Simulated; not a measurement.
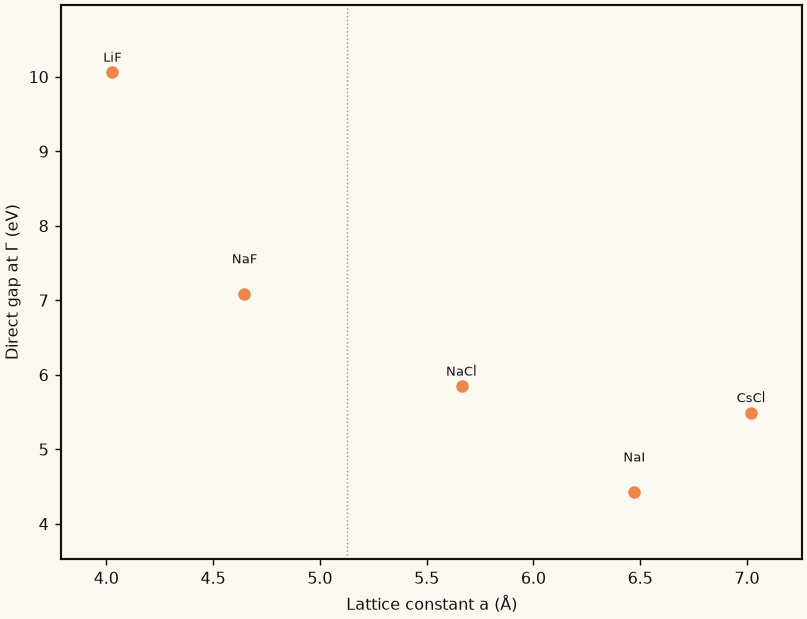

Direct gap at Γ, for six rocksalt crystals against the lattice constant, each in its database cell. All by the program with r2SCAN, without spin-orbit coupling, no moments; potentials: built-in PAW set (LiF, NaF, NaCl, NaI and CsCl); built-in PAW (LiCl).

```
compound  a (Å)    k mesh  Γ (eV)
     LiF  4.028  10×10×10   10.06
     NaF  4.647  10×10×10    7.09
    NaCl  5.663     8×8×8    5.85
     NaI  6.473     8×8×8    4.43
    CsCl  7.020     8×8×8    5.49
```

LiCl (a = 5.130 Å, dotted line) is left out. Estimate its value at Γ.

A straight line through the other values at Γ gives 7.25 eV. The run gives 7.23 eV at Γ, so the line is within 0.02 eV, though it misses the compounds that it was fitted to by up to 1.13 eV.

Does the value at Γ follow the lattice constant?

Loosely: it tends to fall by about 1.5 eV per Å (correlation −0.88). More than one element changes from compound to compound, so size isn't the only cause. The lowest value is 4.43 eV (NaI) and the highest 10.06 eV (LiF).

The PAW data sets were made with another functional. LDA, GGA and most meta-GGA functionals understate gaps. Spin-orbit coupling is left out, which matters for Cs and I. The usual form of CsCl is CsCl-type.

Run times: 6 timed runs behind this (inputs of 2 atoms) took 1.2 to 9.2 s of wall time each (median 4.5 s), on 1 to 2 threads of various AMD EPYC, Arm Neoverse and Intel Xeon processors (where recorded). For example: r2SCAN band structure, 3.2 s on 2 threads. Some hosts were shared, so the times are rough. The program was a development build.
